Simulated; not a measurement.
# Al2Au (Fm-3m): convergence with k mesh

Aim: find how far k mesh must go before the results for Al2Au settle, at r2SCAN. This setting moves, with any that are tied to it; all else stays.

Program: an electronic-structure code. These are calculated values, not measurements. Logs are shortened: lines on timing, memory, paths and dates and some standing lists are left out, and cuts for length are marked.

**1. The crystal as given**

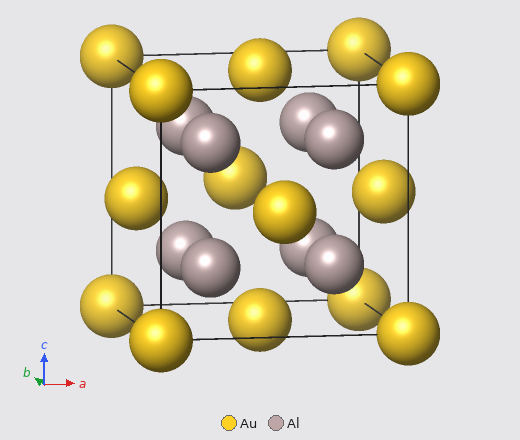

The structure, seen slightly off an axis (gold amber, aluminium light grey).

**2. With k mesh 3 × 3 × 3**

Input file input.yaml:

```yaml
crystal:
  lattice:
    - [0.0, 3.0, 3.0]
    - [3.0, 0.0, 3.0]
    - [3.0, 3.0, 0.0]
  atoms:
    - { symbol: Au, position: [0.0, 0.0, 0.0] }
    - { symbol: Al, position: [0.75, 0.75, 0.75] }
    - { symbol: Al, position: [0.25, 0.25, 0.25] }
hamiltonian:
  xc: r2scan
  pseudopotentials: { kind: paw, level: accurate }
kpoints:
  mp_grid: { grid: [3, 3, 3] }
scf:
  occupations: { method: methfessel_paxton, width: 0.05 }
output:
  forces: true
  stress: true
  eigenvalues: true
```

Potentials or basis: built-in PAW earlier set.

Command:

```
$ dft run input.yaml --threads 2 --pin off --max-ram 5632MiB --backend cpu --events-out ev --progress --plain --runs-dir out
```

Standard output:

```text
Warning: RAYON_NUM_THREADS=2 ignored (pool sized by the plan → 2); use --threads N
Au: no accurate dataset and no `high` cutoffs over those recommended for this run, though `hamiltonian.pseudopotentials.level` is `accurate`: for each of these the run reads a file's first dataset; to run at a higher cutoff, type a higher `basis.ecutwfc`
Engine: dft, aarch64-unknown-linux-gnu
Pseudopotentials: kind: paw, level: accurate
Pseudopotential: Au, paw, valence charge 19, recommended cutoff 930 eV (meta_gga), Au.paw
Pseudopotential: Al, paw, valence charge 11, recommended cutoff 1050 eV (high), Al.paw
Functional definition: r2SCAN
  parameter k0 = 0.174
  parameter k1 = 0.065
  parameter a1 = 4.9479
  exchange = r2scan_x(k0 = k0, k1 = k1, a1 = a1)
  correlation = r2scan_c
Crystal: 3 atoms, lattice volume = 54.000 Å³
Basis set: ecut = 1050 eV, 4279 PW (Γ), exchange–correlation on 180×180×180 points (64 copies of the dense FFT grid, shifted against one another)
Bands: 25, of which v1, the nominal top of the filled ones, is band 21 counted from 1 (20 counted from 0)
Symmetry: 48 space group operations
Space group: Fm-3m (ITA 225), of the structure as read, at distance tolerance 3.8e-5 Å
k-points: 4 of 27
Non-local potential: Au, projectors of the file, l = 0: 3, l = 1: 3, l = 2: 2, l = 3: 2
Non-local potential: Al, projectors of the file, l = 0: 2, l = 1: 2, l = 2: 1
PAW form: soft (Blöchl's): semilocal exchange-correlation on the pseudo side does not see the compensation charge
PAW frozen core: Au, regenerated for the run's functional (the file was generated under x = pbe(κ = 0.804, μ = 0.2195149727645171), c = pbe(β = 0.06672455060314922))
[... 16 lines left out ...]
SCF 1 converged in 9 iterations: F = -18062.357374 eV  dr2 = 7.64e-9
SCF converged after 9 iterations
Stability not checked: this state was not tested for a lower state beside it, because cold or Methfessel-Paxton smearing, or corrected tetrahedra, fill the levels in a way that the test cannot read (fill_not_monotonic; see scf.lower_state_search)
Free energy (F): -18062.357374 eV
Harris-Foulkes:  -18062.357374 eV  (|F-HF|=4.55e-10)
Internal energy: -18062.349879 eV  (E = F + TS)
E sigma→0 (E₀):  -18062.355500 eV
Entropy (-TS):   -0.007495 eV (-2.498 meV/atom)
Fermi energy:    13.318248 eV
--- Per-component energies (eV) ---
  E_band       = -1393.758080
  E_kinetic    = 1384.766160
  E_local      = -8515.233454  (includes V_loc(G=0)·N_el)
  E_nonlocal   = 1831.621884
  E_hartree    = 2424.809686
  E_xc         = -440.887198
  E_vxc        = -617.762813  (∫ρ·V_xc dr)
  E_paw        = -10308.742673  (= ΣΔE_a)
  E_vpaw       = -373.504826  (= ΣTr[D̂ρ^β])
  E_aug_tail   = -0.000066  (compensation charges beyond the density's cutoff)
  E_vtau       = 46.735897  (kinetic-family band-sum trace: ∫τ·v_τ [+ j·A + Jᵃ·Aᵃ] dr)
  E_ewald      = -4438.457516
  E_core_change = -0.226702  (= ΣΔE_core)
  E_smearing   = -0.007495  (= −TS)
  E_closure    = 0.000000  (closes the sum)
  Σ components = -18062.357374   (vs F -18062.357374, Δ=0.00e0)
--- Forces (eV/Å), atoms counted from 1 ---
  atom   1  Au    -0.00000000     0.00000000     0.00000000
  atom   2  Al     0.00000000    -0.00000000     0.00000000
  atom   3  Al     0.00000000     0.00000000    -0.00000000
  max |Σ_I F_I| component: 1.39e-16 eV/Å
--- Stress (GPa, compression-positive) ---
       -0.878567      -0.000000       0.000000
        0.000000      -0.878567      -0.000000
       -0.000000       0.000000      -0.878567
  P = ⅓ Tr σ = -0.8786 GPa (-8.786 kbar)
--- Band table (eV) ---
  k-point 0: bands = ["-97.1935", "-94.5798", "-94.5785", "-54.2608", "-54.2608", "-54.2608", "-54.2552", "-54.2552", "-54.2552", "-47.8460", "-47.8460", "-47.8460", "1.3887", "5.4916", "5.4916", "5.4916", "6.4818", "6.4818", "15.4123", "15.5410", "15.5410", "15.5410", "16.6735", "16.6735", "16.6735"]
  k-point 1: bands = ["-97.1935", "-94.5795", "-94.5788", "-54.2596", "-54.2595", "-54.2595", "-54.2566", "-54.2566", "-54.2564", "-47.8472", "-47.8461", "-47.8461", "2.7811", "5.3104", "5.7141", "5.7141", "6.5312", "6.5312", "8.7809", "13.3277", "13.3277", "16.0187", "16.8494", "16.8494", "17.1200"]
  k-point 2: bands = ["-97.1935", "-94.5795", "-94.5788", "-54.2616", "-54.2616", "-54.2603", "-54.2556", "-54.2546", "-54.2546", "-47.8474", "-47.8462", "-47.8462", "3.3798", "4.9670", "6.0610", "6.0610", "6.0720", "6.7237", "9.6408", "11.1043", "11.1043", "14.2011", "15.1985", "20.6755", "20.9560"]
  k-point 3: bands = ["-97.1935", "-94.5792", "-94.5791", "-54.2619", "-54.2602", "-54.2599", "-54.2562", "-54.2560", "-54.2542", "-47.8471", "-47.8469", "-47.8462", "4.4619", "5.2358", "5.8152", "6.1511", "6.3391", "6.4945", "8.2775", "8.6285", "11.5486", "14.8610", "18.3288", "18.4876", "20.0572"]
```

Run time: 2.5 s. Hardware: 2 threads of Arm Neoverse V2, shared host; peak memory 0.72 GiB.

Results:

| Quantity | Value |
| --- | --- |
| Free energy | -18062.3574 eV |
| Pressure | -0.9 GPa |
| Band gap on the k mesh | none (metal or under the smearing width) |

**3. With k mesh 4 × 4 × 4**

Changes to input.yaml since step 2:

```diff
@@ -13,3 +13,3 @@
 kpoints:
-  mp_grid: { grid: [3, 3, 3] }
+  mp_grid: { grid: [4, 4, 4] }
 scf:
```

Potentials or basis: built-in PAW earlier set.

Command:

```
$ dft run input.yaml --threads 2 --pin off --max-ram 5632MiB --backend cpu --events-out ev --progress --plain --runs-dir out
```

Wall time 3.7 s (2 threads of Arm Neoverse V2, shared host); peak memory 0.73 GiB.

What came out:

```
Free energy            : -18062.5953 eV
Pressure               : 0.0 GPa
Band gap on the k mesh : none (metal or under the smearing width)
```

**4. With k mesh 5 × 5 × 5**

Changes to input.yaml since step 3:

```diff
@@ -13,3 +13,3 @@
 kpoints:
-  mp_grid: { grid: [4, 4, 4] }
+  mp_grid: { grid: [5, 5, 5] }
 scf:
```

Command:

```
$ dft run input.yaml --threads 2 --pin off --max-ram 5632MiB --backend cpu --events-out ev --progress --plain --runs-dir out
```

Run time: 3.7 s. Hardware: 2 threads of Arm Neoverse V2, shared host; peak memory 0.74 GiB.

What came out:

```yaml
Free_energy: -18062.6199 eV
Pressure: 0.8 GPa
Band_gap_on_the_k_mesh: none (metal or under the smearing width)
```

**5. With k mesh 6 × 6 × 6**

Changes to input.yaml since step 4:

```diff
@@ -13,3 +13,3 @@
 kpoints:
-  mp_grid: { grid: [5, 5, 5] }
+  mp_grid: { grid: [6, 6, 6] }
 scf:
```

Command:

```
$ dft run input.yaml --threads 2 --pin off --max-ram 5632MiB --backend cpu --events-out ev --progress --plain --runs-dir out
```

It took 4.9 s on 2 threads of Arm Neoverse V2, shared host; peak memory 0.78 GiB.

What came out:

```yaml
Free_energy: -18062.5800 eV
Pressure: 0.8 GPa
Band_gap_on_the_k_mesh: none (metal or under the smearing width)
```

**6. With k mesh 7 × 7 × 7**

Changes to input.yaml since step 5:

```diff
@@ -13,3 +13,3 @@
 kpoints:
-  mp_grid: { grid: [6, 6, 6] }
+  mp_grid: { grid: [7, 7, 7] }
 scf:
```

Potentials or basis: built-in PAW earlier set.

Command:

```
$ dft run input.yaml --threads 2 --pin off --max-ram 5632MiB --backend cpu --events-out ev --progress --plain --runs-dir out
```

It took 5.7 s on 2 threads of Arm Neoverse V2, shared host; peak memory 0.81 GiB.

It converged, with:

```yaml
Free_energy: -18062.5776 eV
Pressure: 0.8 GPa
Band_gap_on_the_k_mesh: none (metal or under the smearing width)
```

**7. With k mesh 9 × 9 × 9**

Changes to input.yaml since step 6:

```diff
@@ -13,3 +13,3 @@
 kpoints:
-  mp_grid: { grid: [7, 7, 7] }
+  mp_grid: { grid: [9, 9, 9] }
 scf:
```

Command:

```
$ dft run input.yaml --threads 2 --pin off --max-ram 5632MiB --backend cpu --events-out ev --progress --plain --runs-dir out
```

It took 8.8 s on 2 threads of Arm Neoverse V2, shared host; peak memory 0.84 GiB.

Results (log left out):

```yaml
Free_energy: -18062.5778 eV
Pressure: 0.8 GPa
Band_gap_on_the_k_mesh: none (metal or under the smearing width)
```

**8. With k mesh 11 × 11 × 11**

Changes to input.yaml since step 7:

```diff
@@ -13,3 +13,3 @@
 kpoints:
-  mp_grid: { grid: [9, 9, 9] }
+  mp_grid: { grid: [11, 11, 11] }
 scf:
```

Command:

```
$ dft run input.yaml --threads 2 --pin off --max-ram 5632MiB --backend cpu --events-out ev --progress --plain --runs-dir out
```

It took 12 s on 2 threads of Arm Neoverse V2, shared host; peak memory 0.88 GiB.

Results (log left out):

```
Free energy            : -18062.5777 eV
Pressure               : 0.8 GPa
Band gap on the k mesh : none (metal or under the smearing width)
```

**9. With k mesh 13 × 13 × 13**

Changes to input.yaml since step 8:

```diff
@@ -13,3 +13,3 @@
 kpoints:
-  mp_grid: { grid: [11, 11, 11] }
+  mp_grid: { grid: [13, 13, 13] }
 scf:
```

Potentials or basis: built-in PAW earlier set.

Command:

```
$ dft run input.yaml --threads 2 --pin off --max-ram 5632MiB --backend cpu --events-out ev --progress --plain --runs-dir out
```

It took 18 s on 2 threads of Arm Neoverse V2, shared host; peak memory 0.94 GiB.

It converged, with:

* Free energy: -18062.5850 eV
* Pressure: 0.8 GPa
* Band gap on the k mesh: none (metal or under the smearing width)

**10. Summary**

| k mesh | energy less the tightest run, at zero smearing (meV/atom) | pressure (GPa) | SCF cycles | CPU time (s) | peak memory (GiB) |
| --- | --- | --- | --- | --- | --- |
| 3 × 3 × 3 | 76.49 | -0.88 | 9 | 4.7 | 0.72 |
| 4 × 4 × 4 | -3.31 | 0.02 | 10 | 7 | 0.73 |
| 5 × 5 × 5 | -11.60 | 0.75 | 9 | 7.1 | 0.74 |
| 6 × 6 × 6 | 1.78 | 0.82 | 9 | 9.6 | 0.78 |
| 7 × 7 × 7 | 2.54 | 0.84 | 9 | 11 | 0.81 |
| 9 × 9 × 9 | 2.38 | 0.78 | 9 | 17 | 0.84 |
| 11 × 11 × 11 | 2.46 | 0.77 | 8 | 24 | 0.88 |
| 13 × 13 × 13 | 0.00 | 0.77 | 8 | 35 | 0.94 |

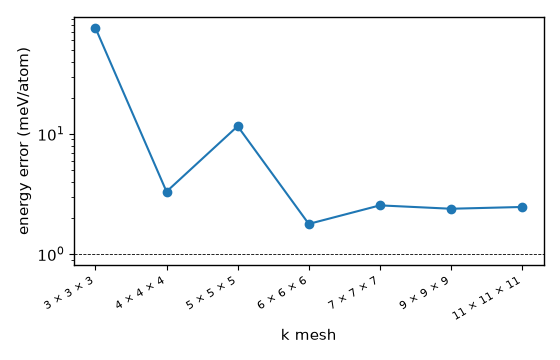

Size of the energy error against the tightest run, which is left out; errors under 0.01 meV/atom are drawn at 0.01, and the dashed line marks 1 meV/atom.

Against the tightest run, the pressure stays within 0.1 GPa from 5 × 5 × 5 on. Not settled before the last step: the energy (to 1 meV/atom). Meshes of other sizes hit other points, so gaps and Fermi surfaces needn't settle smoothly. The tightest run that finished is the yardstick and may itself not be fully converged.

Caveats: the PAW data sets come from PBE, with cores solved anew for the run's functional, which leaves a small shift of forces and pressure.
